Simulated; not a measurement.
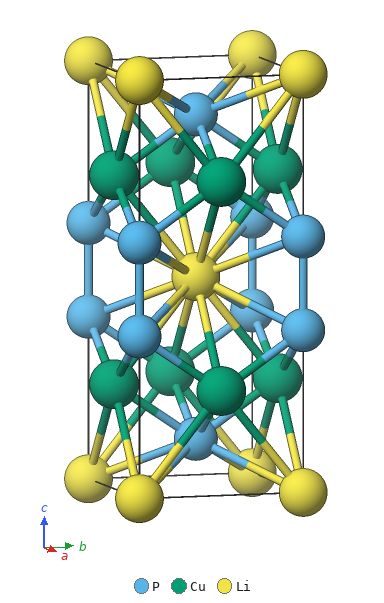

View slightly off an axis, drawn as a ball-and-stick model. The conventional unit cell is outlined; an atom on or near a face, edge or corner is repeated at each equivalent position.

Unit-cell dimensions: a = 3.89 Å, b = 3.89 Å, c = 9.55 Å, α = 90.00°, β = 90.00°, γ = 90.00°.

### What is the chemical formula?

LiCu2P2. The cell holds 2 Li, 4 Cu, 4 P, counting shared atoms by their share.

### Identify the structure type.

ThCr₂Si₂ type.

### What kind of network do the bonds form?

The bonds build a three-dimensional framework.

The model was built from a structure as deposited in the Crystallography Open Database. Earlier steps of the study may have refined or changed the cell and positions. It was run through an electronic-structure code as a DFT input.

Run time: the run behind this (5 atoms in its input) took 16 s of wall time on 2 threads (processor not recorded). The program was a development build.
